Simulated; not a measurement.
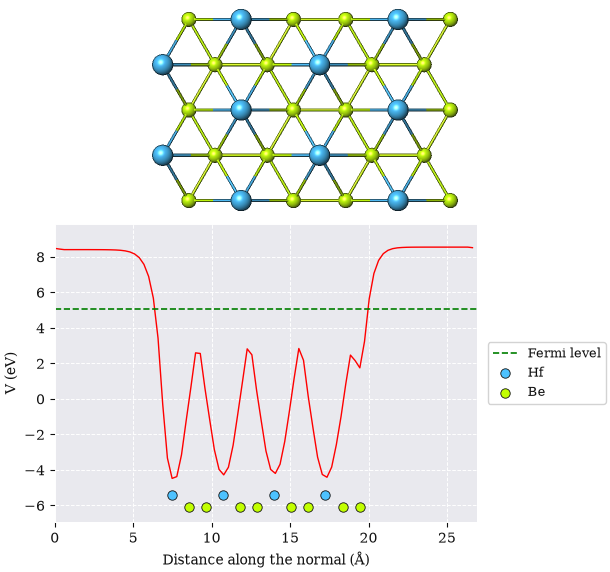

Plane-averaged electrostatic potential energy of an electron across the slab; circles at the bottom mark the heights of the atoms. The structure is drawn too. System: a (100) slab cut from HfBe2 (P6/mmm), unrelaxed, ended by Be above and Hf below, 12 atoms in the cell. Level of theory: DFT PBEsol, scalar-relativistic, plane waves, PAW, no spin polarisation, 11×9×1 k mesh, 420 eV cutoff, Gaussian smearing of 0.1 eV.

The work function is 3.50 eV at the right face and 3.35 eV at the left. The vacuum levels differ by 0.14 eV, so the slab carries a dipole along its normal. The outermost atoms are 11.9 Å apart, which leaves 15.0 Å of vacuum in a cell 26.9 Å high.

The atoms aren't at rest in this cell (largest force 1.1 eV/Å), so the relaxed material can differ. Spin-orbit coupling is left out, which matters for Hf.

Run time: the PBEsol single point behind this (12 atoms in its input) needed 1.7 min on 2 threads of Arm Neoverse N1, with a peak memory of 0.84 GiB. The host was shared with other jobs. The program was a development build.
